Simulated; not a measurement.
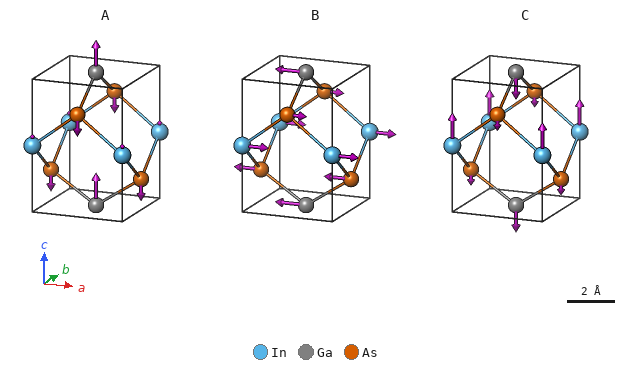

Three optical modes of crystalline InGaAs2 at the zone centre, in no order (one member of each degenerate set). The purple arrows give the relative displacements of the atoms. The picture is a ball-and-stick view of the cell of the calculation, seen slightly off an axis.

The calculation used DFT r2SCAN, scalar-relativistic, plane waves, PAW. Set-up: plane-wave cutoff 500 eV; k-point mesh 8 × 8 × 6; occupations gaussian; smearing width 0.03 eV; no spin polarisation.

Frequencies are those without the non-analytic (LO–TO) term.

**Rank the modes by frequency, softest first.**

B (67 cm⁻¹), C (186 cm⁻¹), A (230 cm⁻¹). B, E: All motion is along a; it mainly bends the As–In, As–Ga bonds; the kinetic energy is shared as As 35 %, In 33 %, Ga 32 %. C, B₂: The In sublattice moves against the Ga and As sublattices, along c; the kinetic energy is shared as In 63 %, Ga 25 %, As 12 %. A, B₂: The Ga and In sublattices move against the As sublattice, along c; the kinetic energy is shared as Ga 54 %, As 43 %, In 3 %.

The r2SCAN phonon run behind this took 8.2 min of wall time on 2 threads of Intel Xeon Platinum 8259CL (Skylake/Cascade Lake), with a peak memory of 1.3 GiB. The host was shared, so the time is rough. The program was a development build.
